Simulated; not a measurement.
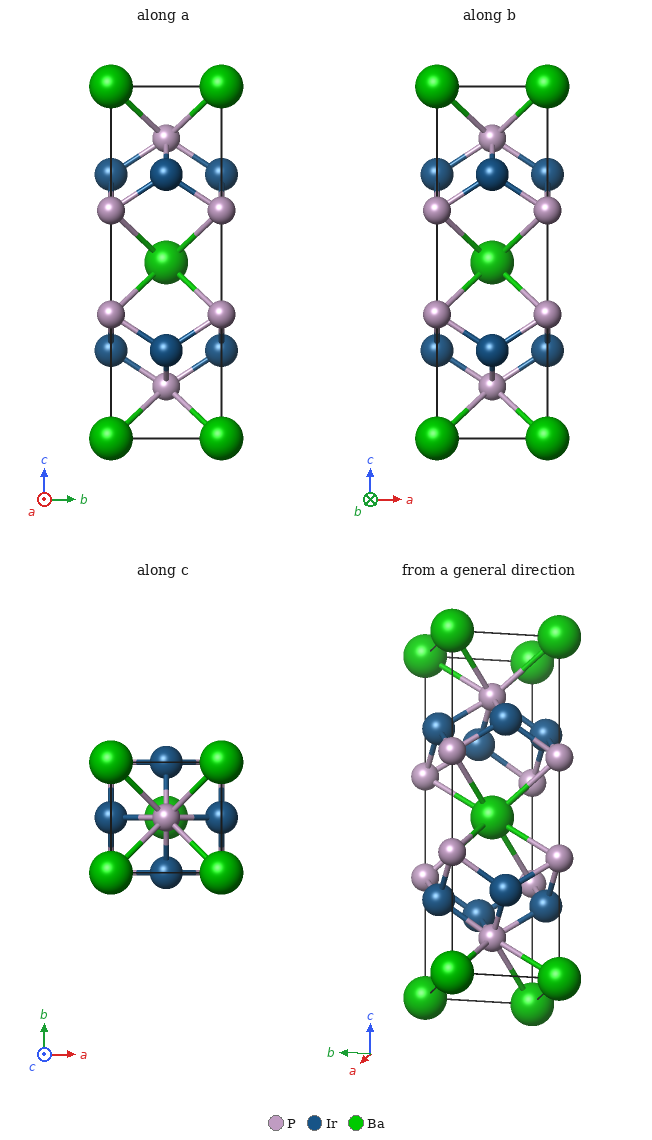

An orthographic ball-and-stick view of the structure, along the a axis, along the b axis, along the c axis and from a general direction. The conventional unit cell is drawn as a box.

Contacts drawn as bonds: Ba–P up to 4.19 Å, Ir–P up to 2.96 Å (cut-off distances).

### What ratio of elements does the structure have?

BaP2Ir2. The cell holds 2 Ba, 4 P, 4 Ir, counting shared atoms by their share.

### To which structure type does it belong?

ThCr₂Si₂ type.

### Give the coordination environment of P.

Four Ir and four Ba.

### What is the topology of the bonding, in broad terms?

With all bonds counted the structure is a three-dimensional framework. Leaving out the bonds to Ba, what remains is PIr layers parallel to (001).

The structure is a structure as deposited in the Crystallography Open Database, scaled to 99.2 % of the listed volume; no relaxation was done. A calculation with the program used it as input.

At this level of theory the cell isn't at rest (compressed, at 6 GPa), so its distances can differ from those at equilibrium, the more so the softer the solid.

Timing: the run behind this (5 atoms in its input) took 78 s on one thread (processor not recorded). The program was a development build.
